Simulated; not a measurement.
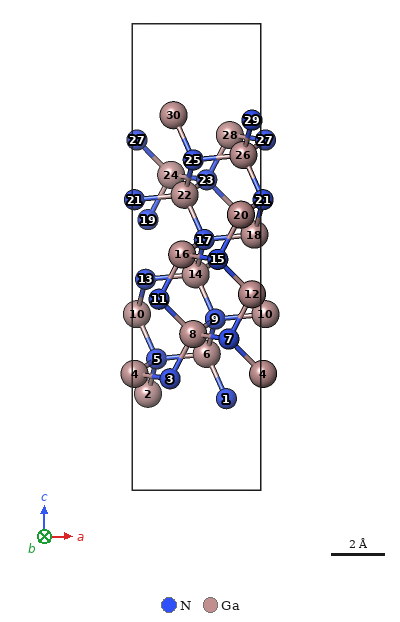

*The structure as given in the input (ball-and-stick view of the cell of the calculation, with the vacuum cut short, along the b axis; atoms are numbered from 1 in the order of the input). An atom can appear more than once, as a periodic image.*

**GaN: single-point calculation (part 1 of 2)**

- system: GaN (slab, 30 atoms in the cell)
- method: DFT PBEsol, scalar-relativistic, plane waves, PAW, no spin polarisation

The structure derives from an entry of the Crystallography Open Database. It belongs to a series of runs on one base structure; here: (1 1 1) slab cut from the bulk. Figures and captions count atoms from 1; the log counts them from 0 in places.

## What the program printed
```
Engine: dft, aarch64-unknown-linux-gnu
Pseudopotentials: kind: paw
Pseudopotential: N, paw, valence charge 5, recommended cutoff 420 eV (normal), N.paw
Pseudopotential: Ga, paw, valence charge 13, recommended cutoff 420 eV (normal), Ga.paw
Functional definition: PBEsol
  exchange = pbesol_x
  correlation = pbesol_c
Crystal: 30 atoms, lattice volume = 772.507 Å³
Basis set: ecut = 420 eV, 15117 PW (Γ), exchange–correlation on 80×90×360 points (8 copies of the dense FFT grid, shifted against one another)
Bands: 165, of which v1, the nominal top of the filled ones, is band 135 counted from 1 (134 counted from 0)
Symmetry: 1 space group operations
Space group: P1 (ITA 1), of the structure as read, at distance tolerance 9.2e-5 Å
k-points: 16 of 30 (time reversal used)
Non-local potential: N, projectors of the file, l = 0: 2, l = 1: 2, l = 2: 1
Non-local potential: Ga, projectors of the file, l = 0: 2, l = 1: 2, l = 2: 3, l = 3: 1
PAW form: soft (Blöchl's): semilocal exchange-correlation on the pseudo side does not see the compensation charge
PAW frozen core: N, regenerated for the run's functional, and the local potential with it (the file was generated under x = pbe(κ = 0.804, μ = 0.2195149727645171), c = pbe(β = 0.06672455060314922))
PAW frozen core: Ga, regenerated for the run's functional, and the local potential with it (the file was generated under x = pbe(κ = 0.804, μ = 0.2195149727645171), c = pbe(β = 0.06672455060314922))
PAW one-centre angular grid: N, 110 points (default); XC on 64 Gauss nodes
PAW one-centre angular grid: Ga, 590 points (default); XC on 64 Gauss nodes
Initial density: superposition of atomic densities (neutral atoms: chi_scale 0, normalization atom), corrected by the library's trained network
Initial wavefunctions: pseudopotential atomic-orbital guess
Functional: x = pbesol(κ = 0.804, μ = 0.12345679012345678), c = pbesol(β = 0.046)
SCF iter   1: F=—  HF=-61831.177506 eV  |F-HF|=—  |Δ(HF+E_count)|=         —  Δρ=2.00e-2  dr2=2.37e1  ethr=1.77e-3  p=0.118 e·Å  D=2.76e-2 V/Å  ΔV_dip=-0.71 eV  dr2_dipole=1.58e1  V_vac-E_F(+/−)=4.75/5.46 eV  ⟨swp⟩=6.1  Hψ=10563  notcnv=0  defer=324
efield: sawtooth ramp at fractional position 0.9800 (placed from the atoms, in the widest stretch of the axis that holds none; the zero of the levels goes with the place), width 0.0400; the density the first Hamiltonian is built on has a dipole p = 0.118 e·Å; the dipole correction subtracts the counter field D = 2.76e-2 V/Å, which shifts the + side's vacuum level by -0.71 eV against the − side's; the planar-averaged density in the ramp window peaks in size at 1.7e-5 e/Å³
preconditioner: auto → LDOS  [insulator: Δε(μ)=0.061 eV  Ē_g=15.553 eV  σ=0.050 eV  W_gap=0.61  n_scr=142 (ndim 8)  ℏωp=22.0 eV  f_vac=0.506  D(μ)=6.38/eV (n_scr^D=16)  ε∞_Penn≈3.0  β→1.0]
SCF iter   2: F=—  HF=-61831.332560 eV  |F-HF|=—  |Δ(HF+E_count)|=   1.55e-1  Δρ=2.13e-2  dr2=1.27e1  ethr=1.77e-3  p=-0.036 e·Å  D=-8.41e-3 V/Å  ΔV_dip=0.22 eV  dr2_dipole=7.05e0  V_vac-E_F(+/−)=5.56/5.34 eV  ⟨swp⟩=2.0  Hψ=3839  notcnv=0  defer=399
preconditioner: auto → Resta (q_TF=auto, 2.290 Å⁻¹)  ε∞=3.0  [insulator: Δε(μ)=0.170 eV  Ē_g=15.560 eV  σ=0.050 eV  W_gap=0.98  n_scr=142 (ndim 8)  ℏωp=22.0 eV  f_vac=0.506  D(μ)=0.11/eV (n_scr^D=0)  ε∞_Penn≈3.0  vacuum switching on, ρ_ref=1.8e-2 e/Å³  β→0.5]
SCF iter   3: F=—  HF=-61831.534530 eV  |F-HF|=—  |Δ(HF+E_count)|=   2.02e-1  Δρ=1.64e-2  dr2=1.44e1  ethr=1.77e-3  p=-0.167 e·Å  D=-3.91e-2 V/Å  ΔV_dip=1.01 eV  dr2_dipole=9.39e0  V_vac-E_F(+/−)=5.69/4.68 eV  ⟨swp⟩=2.0  Hψ=2765  notcnv=0  defer=402
SCF iter   4: F=—  HF=-61830.902199 eV  |F-HF|=—  |Δ(HF+E_count)|=   6.32e-1  Δρ=1.18e-2  dr2=9.40e0  ethr=1.77e-3  p=-0.045 e·Å  D=-1.05e-2 V/Å  ΔV_dip=0.27 eV  dr2_dipole=6.37e0  V_vac-E_F(+/−)=5.35/5.08 eV  ⟨swp⟩=1.9  Hψ=2910  notcnv=0  defer=389
SCF iter   5: F=—  HF=-61831.061372 eV  |F-HF|=—  |Δ(HF+E_count)|=   1.59e-1  Δρ=1.95e-2  dr2=2.57e1  ethr=1.77e-3  p=0.122 e·Å  D=2.87e-2 V/Å  ΔV_dip=-0.74 eV  dr2_dipole=1.77e1  V_vac-E_F(+/−)=4.83/5.57 eV  ⟨swp⟩=1.6  Hψ=2396  notcnv=0  defer=382  recentre
SCF iter   6: F=—  HF=-61830.846555 eV  |F-HF|=—  |Δ(HF+E_count)|=   2.15e-1  Δρ=9.70e-3  dr2=6.41e0  ethr=1.77e-3  p=-0.044 e·Å  D=-1.03e-2 V/Å  ΔV_dip=0.27 eV  dr2_dipole=4.40e0  V_vac-E_F(+/−)=5.27/5.00 eV  ⟨swp⟩=2.1  Hψ=3131  notcnv=0  defer=350
SCF iter   7: F=—  HF=-61830.745063 eV  |F-HF|=—  |Δ(HF+E_count)|=   1.01e-1  Δρ=4.07e-3  dr2=9.72e-2  ethr=1.77e-3  p=0.012 e·Å  D=2.83e-3 V/Å  ΔV_dip=-0.07 eV  dr2_dipole=1.52e-3  V_vac-E_F(+/−)=5.15/5.23 eV  ⟨swp⟩=1.0  Hψ=2340  notcnv=0  defer=351
SCF iter   8: F=—  HF=-61830.733307 eV  |F-HF|=—  |Δ(HF+E_count)|=   1.18e-2  Δρ=2.09e-3  dr2=1.46e-1  ethr=3.60e-5  p=0.008 e·Å  D=1.80e-3 V/Å  ΔV_dip=-0.05 eV  dr2_dipole=9.17e-2  V_vac-E_F(+/−)=5.16/5.20 eV  ⟨swp⟩=2.0  Hψ=3339  notcnv=0  defer=395
SCF iter   9: F=—  HF=-61830.744799 eV  |F-HF|=—  |Δ(HF+E_count)|=   1.15e-2  Δρ=4.20e-3  dr2=1.20e0  ethr=3.60e-5  p=-0.005 e·Å  D=-1.17e-3 V/Å  ΔV_dip=0.03 eV  dr2_dipole=8.13e-1  V_vac-E_F(+/−)=5.19/5.16 eV  ⟨swp⟩=1.1  Hψ=2245  notcnv=0  defer=395  recentre
SCF iter  10: F=—  HF=-61830.735335 eV  |F-HF|=—  |Δ(HF+E_count)|=   9.46e-3  Δρ=2.33e-3  dr2=3.77e-1  ethr=3.60e-5  p=0.001 e·Å  D=1.41e-4 V/Å  ΔV_dip=-0.00 eV  dr2_dipole=2.58e-1  V_vac-E_F(+/−)=5.18/5.19 eV  ⟨swp⟩=1.2  Hψ=2399  notcnv=0  defer=393
SCF iter  11: F=—  HF=-61830.729816 eV  |F-HF|=—  |Δ(HF+E_count)|=   5.52e-3  Δρ=7.55e-4  dr2=3.79e-3  ethr=3.60e-5  p=0.016 e·Å  D=3.75e-3 V/Å  ΔV_dip=-0.10 eV  dr2_dipole=8.78e-4  V_vac-E_F(+/−)=5.16/5.26 eV  ⟨swp⟩=1.0  Hψ=2346  notcnv=0  defer=393
SCF iter  12: F=—  HF=-61830.729642 eV  |F-HF|=—  |Δ(HF+E_count)|=   1.74e-4  Δρ=5.50e-4  dr2=1.61e-3  ethr=1.40e-6  p=0.015 e·Å  D=3.46e-3 V/Å  ΔV_dip=-0.09 eV  dr2_dipole=1.10e-5  V_vac-E_F(+/−)=5.17/5.26 eV  ⟨swp⟩=2.0  Hψ=2276  notcnv=0  defer=393
SCF iter  13: F=—  HF=-61830.729352 eV  |F-HF|=—  |Δ(HF+E_count)|=   2.90e-4  Δρ=1.23e-4  dr2=2.74e-4  ethr=5.97e-7  p=0.015 e·Å  D=3.56e-3 V/Å  ΔV_dip=-0.09 eV  dr2_dipole=1.39e-4  V_vac-E_F(+/−)=5.17/5.26 eV  ⟨swp⟩=2.0  Hψ=4131  notcnv=0  defer=393
SCF iter  14: F=—  HF=-61830.729335 eV  |F-HF|=—  |Δ(HF+E_count)|=   1.69e-5  Δρ=1.13e-4  dr2=3.67e-4  ethr=1.01e-7  p=0.016 e·Å  D=3.71e-3 V/Å  ΔV_dip=-0.10 eV  dr2_dipole=2.22e-4  V_vac-E_F(+/−)=5.17/5.26 eV  ⟨swp⟩=2.0  Hψ=3225  notcnv=0  defer=393
SCF iter  15: F=—  HF=-61830.729329 eV  |F-HF|=—  |Δ(HF+E_count)|=   6.36e-6  Δρ=3.04e-5  dr2=2.21e-5  ethr=1.01e-7  p=0.016 e·Å  D=3.79e-3 V/Å  ΔV_dip=-0.10 eV  dr2_dipole=1.16e-5  V_vac-E_F(+/−)=5.17/5.27 eV  ⟨swp⟩=2.0  Hψ=2287  notcnv=0  defer=393
SCF iter  16: F=—  HF=-61830.729270 eV  |F-HF|=—  |Δ(HF+E_count)|=   5.90e-5  Δρ=1.75e-5  dr2=5.76e-6  ethr=8.17e-9  p=0.016 e·Å  D=3.83e-3 V/Å  ΔV_dip=-0.10 eV  dr2_dipole=2.04e-6  V_vac-E_F(+/−)=5.17/5.27 eV  ⟨swp⟩=2.0  Hψ=2888  notcnv=0  defer=393
SCF iter  17: F=—  HF=-61830.729270 eV  |F-HF|=—  |Δ(HF+E_count)|=   8.25e-7  Δρ=6.99e-6  dr2=2.85e-7  ethr=2.13e-9  p=0.016 e·Å  D=3.84e-3 V/Å  ΔV_dip=-0.10 eV  dr2_dipole=3.95e-8  V_vac-E_F(+/−)=5.17/5.27 eV  ⟨swp⟩=2.0  Hψ=2762  notcnv=0  defer=393
SCF iter  18: F=—  HF=-61830.729271 eV  |F-HF|=—  |Δ(HF+E_count)|=   1.02e-6  Δρ=2.85e-6  dr2=2.04e-7  ethr=3.70e-11  p=0.016 e·Å  D=3.85e-3 V/Å  ΔV_dip=-0.10 eV  dr2_dipole=1.03e-7  V_vac-E_F(+/−)=5.17/5.27 eV  ⟨swp⟩=24.5  Hψ=25508  notcnv=0
SCF iter  19: F=-61830.729271 eV  HF=-61830.729271 eV  |F-HF|=4.95e-8  |Δ(HF+E_count)|=   5.03e-8  Δρ=1.12e-6  dr2=3.51e-8  ethr=3.70e-11  p=0.016 e·Å  D=3.84e-3 V/Å  ΔV_dip=-0.10 eV  dr2_dipole=2.08e-8  V_vac-E_F(+/−)=5.17/5.27 eV  ⟨swp⟩=10.4  Hψ=18046  notcnv=0
SCF 1 converged in 19 iterations: F = -61830.729271 eV  dr2 = 3.51e-8
  greatest PAW one-centre occupation: 0.996 electrons in one spin orbital (limit 2), on the Ga atom at site 3 (counted from 0), in its partial waves of l = 2
```

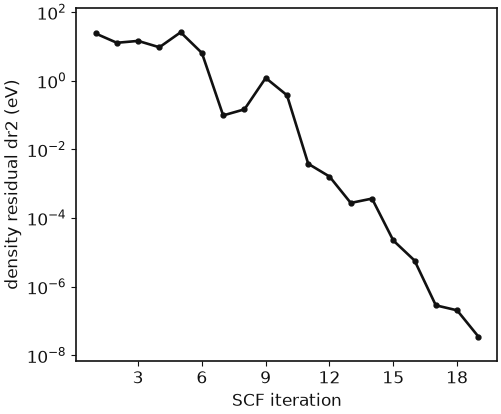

*Convergence of the self-consistent field: density residual dr2 against the SCF iteration.*

The residual falls unevenly and jumps up by a factor of two or more 2 times on the way down.

```
WARN: The output density's exchange-correlation potential varies sharply where the density is thin. Do not read a vacuum level from v_tot or v_xc, or from such a field of the output density. On a cell that repeats whose density bears no net charge and no dipole along the vacuum's axis use v_es (v_loc + v_h of the components); under efield.dipole_correction with no amplitude use v_es + v_field, which holds any external_charges[].barrier, or the levels of the report's work_function block, which leave it out; under a non-zero efield.amplitude the vacuum is tilted and has no level; on a cell that repeats and bears such a dipole with no correction it is tilted too, and efield.dipole_correction with no amplitude gives each side of its ramp a level where efield: is served; in a cell that repeats whose density bears a net charge (total_charge, or a fill off its count) it is curved and has none; of a slab under crystal.periodic whose density bears no net charge use v_es, which has a level on each side, short of where the two are joined; of another it falls or rises all the way out and has none; of a slab beside external_charges read slab_vacuum_level instead, which it has where they leave it neutral. The grid or the basis barely resolves most such structure, and the values can differ between equally converged runs; as a rule a tighter scf.convergence.dr2_threshold does not remove it. Where the density itself ripples (under the LDA too) a higher basis.ecutwfc lessens it. The files hold the spikes' plane waves up to the density's cutoff. Files: v_tot_of_output_density and the like, and their columns of v_z.tsv (output.write_potential); v_xc_of_output_density and the like, and their columns of v_comp_z.tsv (output.write_potential_components). Measured: with its Gaussian average of σ = 0.25 Å subtracted twice, the exchange-correlation potential is over 0.1 eV at 200 of the grid points where the equally averaged density (valence and model cores) is under 1e-3 e/Å³, and 0.413 eV at the most among them, at an averaged density of 2.0e-7 e/Å³. The input density's (outcome.potential() and, of a run that writes arrays, v_tot and v_xc) is over 0.1 eV, so measured, at 101 points of its own thin density, 0.289 eV at the most. See output.write_potential in the manual, Limitations
SCF converged after 19 iterations
Free energy (F): -61830.729271 eV
Harris-Foulkes:  -61830.729271 eV  (|F-HF|=4.95e-8)
Internal energy: -61830.714124 eV  (E = F + TS)
E sigma→0 (E₀):  -61830.721698 eV
Entropy (-TS):   -0.015147 eV (-0.505 meV/atom)
Fermi energy:    1.663895 eV
Dipole field:    D = 0.003941 V/Å  (p = 0.016825 e·Å, saw-weighted, corrected)
Work function:   Φ+ = 5.1669 eV   Φ− = 5.2687 eV
Levels:          The Fermi level and band energies are counted from a zero that moves with the ramp; work functions are not
--- Per-component energies (eV) ---
  E_band       = -2430.644376
  E_kinetic    = 3670.706315
  E_local      = -325015.886591  (includes V_loc(G=0)·N_el)
  E_nonlocal   = 7126.145869
  E_hartree    = 160159.426667
  E_xc         = -1903.128381
  E_vxc        = -1990.836737  (∫ρ·V_xc dr)
  E_paw        = -31128.306180  (= ΣΔE_a)
  E_vpaw       = -6539.598245  (= ΣTr[D̂ρ^β])
  E_aug_tail   = 0.000522  (compensation charges beyond the density's cutoff)
  E_efield     = 0.000033  (sawtooth field / dipole correction)
  E_vefield    = -0.044321  (∫n·V_field dr)
  E_ewald      = 125246.961472
  E_core_change = 13.366150  (= ΣΔE_core)
  E_smearing   = -0.015147  (= −TS)
  E_closure    = -0.000000  (closes the sum)
  Σ components = -61830.729271   (vs F -61830.729271, Δ=0.00e0)
--- Forces (eV/Å), atoms counted from 1 ---
  atom   1  N      0.89357384     0.85665039     0.21451167
  atom   2  Ga    -2.36914375     0.54545137     1.42856099
  atom   3  N     -0.51877988    -0.53626439    -0.64442680
  atom   4  Ga     1.55017941    -0.46580485     1.00792750
  atom   5  N      0.30603940    -0.44263429    -0.79192533
  atom   6  Ga     1.16576384    -0.39097336    -1.18491917
  atom   7  N     -0.50763505     0.26665298    -0.31816856
  atom   8  Ga    -0.29494033     0.28823219    -0.49914031
  atom   9  N     -0.03383499    -0.08542525     0.52443944
  atom  10  Ga    -0.47521851     0.09459937     0.15703239
  atom  11  N      0.02473921    -0.12500345     0.13973175
  atom  12  Ga     0.20607023     0.02452323     0.12937178
  atom  13  N      0.02357790    -0.01096635    -0.17277319
  atom  14  Ga     0.11247221    -0.05115763    -0.08514401
  atom  15  N     -0.05017825     0.00016600    -0.05724702
  atom  16  Ga    -0.10535520    -0.03716276     0.04324162
  atom  17  N      0.01297473    -0.01525598     0.09201569
  atom  18  Ga     0.01652232     0.03753719     0.19404891
  atom  19  N      0.00886179     0.10852915    -0.34316964
  atom  20  Ga     0.26005421     0.18622681     0.11611582
  atom  21  N      0.11129836    -0.11302892    -0.44543098
  atom  22  Ga    -0.19692053     0.00322962     0.00613229
  atom  23  N     -0.39231777    -0.19853635     0.13008514
  atom  24  Ga    -0.65313541    -0.56537497     0.79539882
  atom  25  N      0.25396209    -0.02229167     0.01865613
  atom  26  Ga     0.41248296     0.86314243     1.15984555
  atom  27  N     -0.58273721    -0.27608656    -0.49245817
  atom  28  Ga     1.77910695     1.21082685    -0.15648788
  atom  29  N      0.47618307    -0.78729934    -0.17706000
  atom  30  Ga    -1.43364454    -0.36249571    -0.78879505
  max |Σ_I F_I| component: 3.06e-5 eV/Å
--- Stress (GPa, compression-positive) ---
       -2.124196      -0.338373       0.134545
       -0.338372      -1.660111      -0.360822
        0.134545      -0.360822      -0.761755
  P = ⅓ Tr σ = -1.5154 GPa (-15.154 kbar)
--- Band table (eV; the first three rows and the last of 16) ---
  k-point 0: bands = ["-15.0622", "-14.7269", "-14.4495", "-14.3448", "-14.2311", "-14.1750", "-14.1552", "-14.1391", "-14.0868", "-14.0516", "-14.0309", "-13.7456", "-13.4880", "-13.1896", "-13.1277", "-13.0895", "-13.0444", "-13.0067", "-12.9359", "-12.9074", "-12.8696", "-12.8482", "-12.8465", "-12.7366", "-12.7037", "-12.6732", "-12.6497", "-12.6380", "-12.6178", "-12.6153", "-12.5940", "-12.5856", "-12.5835", "-12.5753", "-12.5697", "-12.5649", "-12.5544", "-12.5475", "-12.5331", "-12.5217",
      "-12.5156", "-12.4961", "-12.4904", "-12.4793", "-12.4787", "-12.4622", "-12.4477", "-12.4310", "-12.4252", "-12.4138", "-12.4072", "-12.3911", "-12.3902", "-12.3812", "-12.3706", "-12.3647", "-12.3552", "-12.3491", "-12.3478", "-12.3371", "-12.3328", "-12.3171", "-12.3091", "-12.2982", "-12.2794", "-12.2645", "-12.2500", "-12.2341", "-12.1601", "-12.1374", "-12.1151", "-12.1034", "-12.0939", "-12.0897", "-12.0426", "-11.9427", "-11.8595", "-11.8300", "-11.2365", "-10.9964",
      "-10.8496", "-10.8223", "-10.7667", "-10.7160", "-10.5977", "-10.5620", "-10.5231", "-10.3919", "-9.9596", "-9.9179", "-6.0826", "-5.7278", "-5.7089", "-5.4545", "-5.3113", "-5.2642", "-5.2050", "-5.0270", "-4.7666", "-4.6718", "-4.1560", "-3.9567", "-3.4438", "-3.3432", "-2.8892", "-2.6056", "-2.3509", "-2.3294", "-2.2597", "-2.1874", "-2.1351", "-1.5170", "-1.4302", "-1.3811", "-1.2754", "-1.1906", "-1.0955", "-1.0412", "-0.9483", "-0.7915",
      "-0.6334", "-0.6146", "-0.5099", "-0.4862", "-0.2301", "0.0092", "0.1540", "0.3203", "0.3663", "0.5052", "0.6481", "0.8975", "1.1748", "1.2818", "1.3868", "1.8326", "2.3385", "3.0476", "3.3091", "4.0561", "5.2777", "5.6229", "5.7236", "5.9302", "6.0050", "6.2855", "6.5805", "6.7314", "6.8743", "6.9542", "7.0480", "7.1982", "7.3718", "7.4117", "7.7322", "7.8045", "7.9128", "8.1232", "8.2633", "8.3258",
      "8.6063", "8.6615", "8.7201", "8.8193", "8.8876"]
```

Time and hardware: the PBEsol single point behind this (30 atoms in its input) took 3.1 min (wall time) on 4 threads of Arm Neoverse V1, with a peak memory of 3.2 GiB. The command was `dft run input.yaml --threads 4 --pin off --max-ram 10240MiB --backend cpu --events-out ev --progress --plain --runs-dir out`. The host was shared, and the program was a development build.
